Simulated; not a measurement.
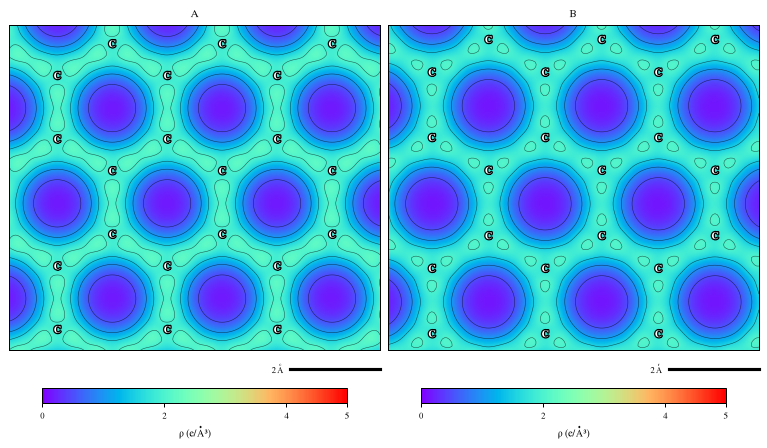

C. The valence charge density (pseudo) of two cells that differ in size and shape, on the (110) plane of each (indices in the axes of the calculation cell), at one length scale and on one colour scale; one has 9.0 and the other 9.5 Å³ an atom.

Space group Fmmm.

All numbers below come from DFT LDA, scalar-relativistic, plane waves, PAW.

Core electrons are frozen (PAW), and the valence fields are smoothed inside the atomic spheres.

Q: Which is the denser cell? Describe the effect of the change.

A: Panel A is the smaller cell, by 6 % in volume. From the larger cell to the smaller, the shortest C–C contact goes from 1.45 to 1.41 Å, and the density at its midpoint from 1.9 to 2.1 e/Å³; the pressure goes from −22 to −0.2 GPa.

Time and hardware: of two timed runs behind this (LDA single point; inputs of 2 atoms), the shorter needed 4.8 s of wall time and the longer 5.8 s, on 2 threads of Intel Xeon at 2.7 GHz. The hosts were shared, so the times are rough. The program was a development build.
